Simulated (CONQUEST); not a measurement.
## Electronic-structure run, with input and output: HgS

- system: HgS (F-43m, 4 atoms in the cell)
- method: Kohn-Sham DFT of a periodic cell, PBE, PseudoDojo NC PBE, spin-polarised (CONQUEST 1.3)

The structure derives from an entry of the Crystallography Open Database.

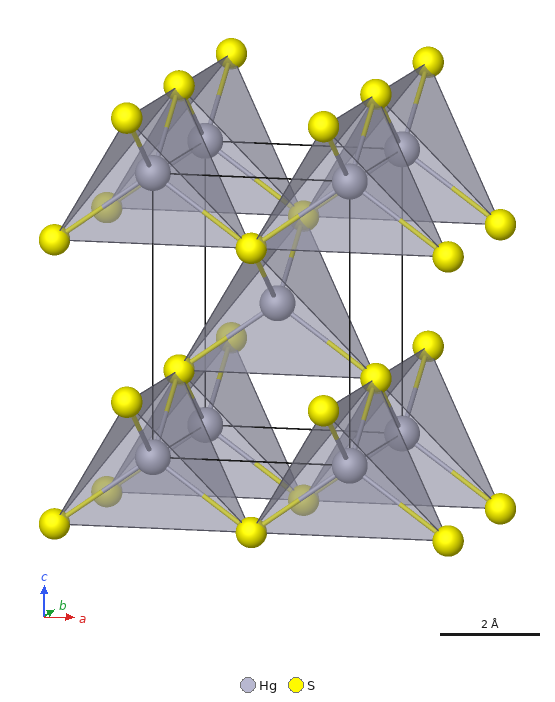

The structure (polyhedral view of the cell of the calculation, seen slightly off an axis; polyhedra are completed across the faces of the cell).

### The input
```
IO.Title HgS
IO.Coordinates coords.dat
IO.FractionalAtomicCoords F
IO.Iprint 2
IO.Iprint_init 1
General.NumberOfSpecies 3
General.PseudopotentialType hamann
General.DistanceUnits A
AtomMove.TypeOfRun static
AtomMove.FullStress T
Grid.GridCutoff 120
DM.SolutionMethod diagon
Diag.MPMesh F
Diag.kT 0.00183747
minE.SCTolerance 1e-6
SC.MaxIters 100
Spin.SpinPolarised T
Spin.FixSpin F
SC.LinearMixingFactor 0.3
SC.MaxPulay 8
minE.SelfConsistent F
General.LoadRho T
Diag.KspaceLines T
Diag.NumKptLines 9
Diag.NumKpts 6
IO.writeDOS T
%block ChemicalSpeciesLabel
1 200.590 Hg_1
2 200.590 Hg_2
3 32.070 S
%endblock
%block Hg_1
Atom.SpinNeUp 10.2500
Atom.SpinNeDn 9.7500
%endblock
%block Hg_2
Atom.SpinNeUp 9.7500
Atom.SpinNeDn 10.2500
%endblock
%block S
Atom.SpinNeUp 3.0000
Atom.SpinNeDn 3.0000
%endblock
%block Diag.KpointLines
0.000000 0.000000 0.000000
0.000000 0.500000 0.000000
0.000000 0.500000 0.000000
0.500000 0.500000 0.000000
0.500000 0.500000 0.000000
0.000000 0.000000 0.000000
0.000000 0.000000 0.000000
0.000000 0.000000 0.500000
0.000000 0.000000 0.500000
0.000000 0.500000 0.500000
0.000000 0.500000 0.500000
0.500000 0.500000 0.500000
0.500000 0.500000 0.500000
0.000000 0.000000 0.500000
0.000000 0.500000 0.000000
0.000000 0.500000 0.500000
0.500000 0.500000 0.000000
0.500000 0.500000 0.500000
%endblock
```

Run on 1 thread of Intel Xeon (Sapphire Rapids), 16 GiB of memory available, shared host.

Launch command:
```bash
Conquest (self-consistent run, then this one in the same folder)
```

### The program's output
```
Simulation cell dimensions:     4.1378 A  x     4.1378 A  x     5.8517 A

      Atomic coordinates (A )
         Atom         X         Y         Z  Species
            1    0.0000    0.0000    0.0000        1
            2    3.9096    3.9096    5.5291        2
            3    0.0000    3.9096    2.7645        3
            4    3.9096    0.0000    8.2936        3
    Using
        This calculation includes non-local pseudopotentials,
         with a maximum core radius of      6.61936088

    Job title: HgS
    Job to be run: static calculation

    Ground state search:
      Support functions represented with PAO basis
      1:1 PAO to SF mapping
      Spin-polarised electrons; population difference free
      Solving for the K matrix using diagonalisation
      Using Fermi-Dirac smearing

    Integration grid size:     40 x   40 x   60

    Integration grid spacing:  0.103 A  x 0.103 A  x 0.098 A

    Number of species:  3
    --------------------------------------------------------
    |   #  mass (au)  Charge (e)  SF Rad (A )  NSF  Label  |
    --------------------------------------------------------
    |   1    200.590      20.000        3.621   13  Hg_1   |
    |   2    200.590      20.000        3.621   13  Hg_2   |
    |   3     32.070       6.000        3.414    9  S      |
    --------------------------------------------------------

    The functional used will be GGA PBE96

           radial cut-off to be used is taken to be max PAO cut-off radius for this species:    6.619361

           greatest ang. mom. for making density from PAOs:  2

           radial cut-off to be used is taken to be max PAO cut-off radius for this species:    6.619361

           greatest ang. mom. for making density from PAOs:  2

           radial cut-off to be used is taken to be max PAO cut-off radius for this species:    6.083497

           greatest ang. mom. for making density from PAOs:  2
    Minimum blocs/proc is     1500. Maximum blocs/proc is     1500
    set_atom_dens: In set_atomic_density, electrons (spin=1):      26.000000000000
    set_atom_dens: In set_atomic_density, electrons (spin=2):      26.000000000000
 matrix_size & matrix_size_padH =           44          44

    Screened ion int: energy:    -280.722827669746 Ha

          Harris-Foulkes Energy            :      -355.257963986703260 Ha
          GroundState Energy (E-(1/2)TS)   :      -355.258148594193244 Ha
          Free Energy (E-TS)               :      -355.258333201683229 Ha
          DFT Total Energy                 :      -355.298700166929621 Ha
          Total number of electrons        :        52.000048170271739
          Number of electrons spin up      :        26.000024085136065
          Number of electrons spin down    :        26.000024085135678
          Spin polarisation (NeUP - NeDN)  :         0.000000000000387
      | Number of electrons (u/d)=        26.000024       26.000024
      |* band energy as 2Tr[K.H] =       -61.806189539839707 Ha
      |  screened ion-ion energy =      -280.722827669745584 Ha
      |  Ha correction           =         2.240282285425800 Ha
      |  XC correction           =       -14.969229062543766 Ha
      | GS Energy as E-(1/2)TS   =      -355.258148594193244 Ha
      | Free Energy as E-TS      =      -355.258333201683229 Ha
      |* Harris-Foulkes energy   =      -355.257963986703260 Ha
      |* DFT total energy        =      -355.298700166929621 Ha
      |  estimated accuracy      =         0.040736180226361 Ha
    get_E_and_F: Change in energy during last step of electronic optimisation:  0.00000E+00

    BIBLIOGRAPHY: Please consider citing the following references in the conquest.bib file

    CONQUEST:         Bowler2002pt, Miyazaki2004, Nakata2020
    Basis:            Bowler2019
    DM:               Bowler:2006xr
    Pseudopotentials: Hamann2013, Bowler2019
    XC functional:    Perdew1996
```

### File coords.dat
```
    4.1377767510     0.0000000000     0.0000000000
    0.0000000000     4.1377767510     0.0000000000
    0.0000000000     0.0000000000     5.8517000000
4
  0.0000000000   0.0000000000   0.0000000000 1 T T T
  2.0688883755   2.0688883755   2.9258500000 2 T T T
  0.0000000000   2.0688883755   1.4629250000 3 T T T
  2.0688883755   0.0000000000   4.3887750000 3 T T T
```

### Results in brief

| quantity | value |
| --- | --- |
| outcome | converged |
| space group (tolerance 0.01 Å) | F-43m (216) |
| electrons treated | 52 |
| Fermi energy of the self-consistent step | −4.617 eV |
| gap on the band path | 0.00 eV |
| net moment of the cell | 0.00 μB |
| wall time | 6.4 s |
| peak memory | 0.3 GiB |

### Remarks

Points of doubt noted for this run: output prints bohr positions as angstrom; small atomic basis. Spin–orbit coupling is left out, which matters for Hg.
